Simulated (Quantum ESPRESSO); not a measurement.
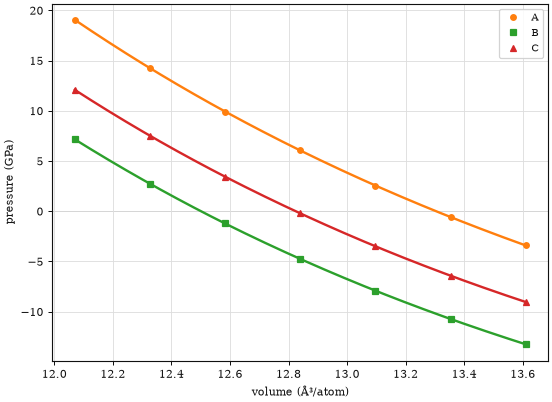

The plot gives the computed pressure against volume, with one curve for each functional, for BaTiO₃ (space group R3m). The labels are replaced by letters. In alphabetical order the cases are: LDA; PBE; PBEsol.

How it was computed, with Quantum ESPRESSO 7.5: plane-wave DFT, no spin polarisation; energies at scaled volumes of the given cell, shape and fractions fixed, counted from the fit's minimum, third-order Birch-Murnaghan fit. All runs: no spin polarisation.

- k mesh: 7×7×7
- occupations: Fermi–Dirac
- smearing width: 0.05 eV
- wave cutoff: 612.3 eV
- density cutoff: 4898 eV

### Which letter stands for which functional?

A: PBE; B: LDA; C: PBEsol.

Caveats: the atomic fractions, and in a volume scan the shape, are frozen while scaling, which makes layered, chain and framework solids too stiff.

Timing: 24 timed runs behind this (inputs of 5 atoms) took 30 s to 5 min of wall time each (median 40 s), on 2 MPI ranks of Intel Xeon Platinum 8259CL (Skylake/Cascade Lake). The hosts were shared, so the times are rough.
